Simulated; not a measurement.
System: LiSi8O16 (cell charge +1, with a compensating background) (cell with a defect).

Input

```
crystal:
  lattice:
    - [5.0262964608, -5.0262964608, 0.0]
    - [-5.0262964608, -5.0262964608, 0.0]
    - [0.0, 0.0, -7.3717295607]
  atoms:
    - { symbol: Si, position: [0.4994276571, 0.499983227, 0.0055571017] }
    - { symbol: Si, position: [-0.007746611, 0.5030534994, 0.5019584374] }
    - { symbol: Si, position: [-0.0018340044, 0.9979036588, 1.0034802864] }
    - { symbol: Si, position: [0.4997748211, 1.0108595428, 0.5040592285] }
    - { symbol: Si, position: [0.7508924293, 0.2523676712, 0.2497031344] }
    - { symbol: Si, position: [0.2419206927, 0.2535747726, 0.7571300485] }
    - { symbol: Si, position: [0.247670885, 0.7552147318, 0.2556158316] }
    - { symbol: Si, position: [0.745562854, 0.7543600363, 0.752178183] }
    - { symbol: O, position: [0.919847743, 0.3252137244, 0.3830067208] }
    - { symbol: O, position: [0.410369966, 0.3260765961, 0.8895661322] }
    - { symbol: O, position: [0.4048940127, 0.822430171, 0.4034322943] }
    - { symbol: O, position: [0.9094587786, 0.8145334398, 0.8889549651] }
    - { symbol: O, position: [0.8287554036, 0.0775277029, 0.1301931941] }
    - { symbol: O, position: [0.326842866, 0.0906009989, 0.6264297133] }
    - { symbol: O, position: [0.3346047339, 0.579978477, 0.1389777744] }
    - { symbol: O, position: [0.8184861968, 0.5823532456, 0.623364466] }
    - { symbol: O, position: [0.6805327119, 0.4270108454, 0.1209146562] }
    - { symbol: O, position: [0.1737398306, 0.4428751619, 0.6351495909] }
    - { symbol: O, position: [0.1784364844, 0.9258238829, 0.1314594565] }
    - { symbol: O, position: [0.6714932541, 0.9333969352, 0.6318898481] }
    - { symbol: O, position: [0.571784992, 0.1740979597, 0.3671111989] }
    - { symbol: O, position: [0.0649057441, 0.1693246617, 0.8699186292] }
    - { symbol: O, position: [0.0721418734, 0.6723479043, 0.3738263997] }
    - { symbol: O, position: [0.5575959174, 0.6666216873, 0.8558835699] }
    - { symbol: Li, position: [0.3386575415, 0.670696009, 0.6580089788] }
  host:
    lattice:
      - [-2.5131482304, 2.5131482304, 3.6858647803]
      - [2.5131482304, -2.5131482304, 3.6858647803]
      - [2.5131482304, 2.5131482304, -3.6858647803]
    atoms:
      - { symbol: Si, position: [0.0, 0.0, 0.0] }
      - { symbol: Si, position: [0.75, 0.25, 0.5] }
      - { symbol: O, position: [0.375, 0.2174794929, 0.3424794929] }
      - { symbol: O, position: [0.9674794929, 0.625, 0.8424794929] }
      - { symbol: O, position: [0.7825205071, 0.125, 0.1575205071] }
      - { symbol: O, position: [0.875, 0.0325205071, 0.6575205071] }
total_charge: 1
basis:
  ecutwfc: 420
  xc_grid: 2
kpoints:
  mp_grid: { grid: [2, 2, 2], shift: [0.5, 0.5, 0.5] }
hamiltonian:
  xc: pbe
scf:
  occupations: { method: gaussian, width: 0.02 }
output:
  forces: true
  stress: false
  eigenvalues: true
  charged_corrections:
    defect_position: [0.25, 0.75, 0.75]
    epsilon: [[3.8795, 0.0, 0.0], [0.0, 3.8795, 0.0], [0.0, 0.0, 4.0911]]
  write_density: true
  write_potential: true
  elf: true
  volumetric_format: npy
relax:
  adjacent_minimum: "off"
  f_tol: 0.03
  max_steps: 40
```

Command:

```sh
dft run input.yaml --threads 8 --pin off --max-ram 16384MiB --backend cpu --events-out ev --progress --plain --runs-dir out
```

The fields are those of the run's last geometry, not of the input's.

Method: DFT PBE, scalar-relativistic, plane waves, PAW.

### What will maps of the valence pseudo-density and electron localisation function show?

Si–O (1.64 Å): ρ at the midpoint is about 1.2 e/Å³; the ELF peaks at about 0.85 between the atoms (a shared but strongly polarised pair).
Si–O (1.66 Å): the density is about 1.1 e/Å³ at the midpoint; the ELF peaks at about 0.85 between the atoms, as expected for a shared but strongly polarised pair.

### Does the calculation make it a metal, or give it a gap?

It is gapped, with a Kohn–Sham gap of 6.4 eV at the computed k-points, an upper bound to the gap of this method.

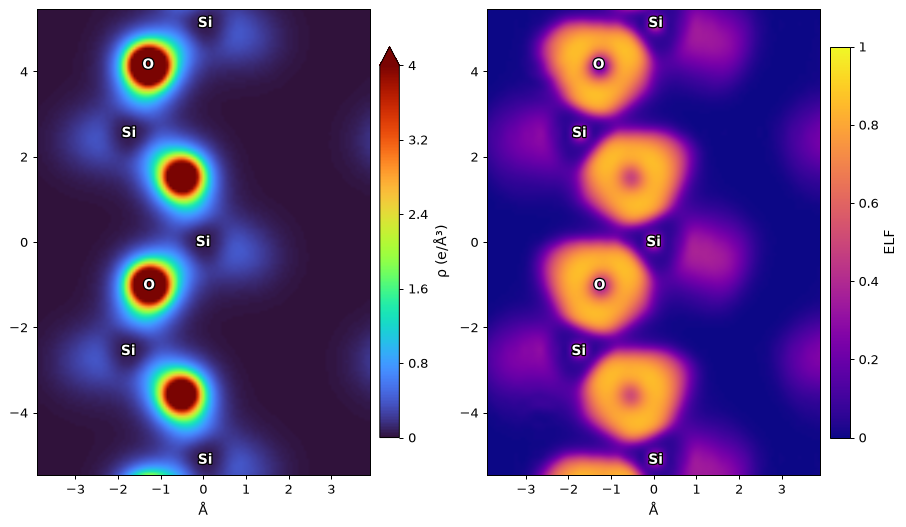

Computed valence pseudo-density and electron localisation function on the (101̄) plane of the calculation cell, in this order. Atoms just off the plane (O, 0.3 Å away) can leave unmarked features too.

In a PAW calculation such maps are meaningful between the atoms, not at the nuclei.

The PBE relaxation behind this (25 atoms in its input) took 21 s on 8 threads of Arm Neoverse V1, with a peak memory of 0.92 GiB. The machine was shared, so the time is rough. The program was a development build.
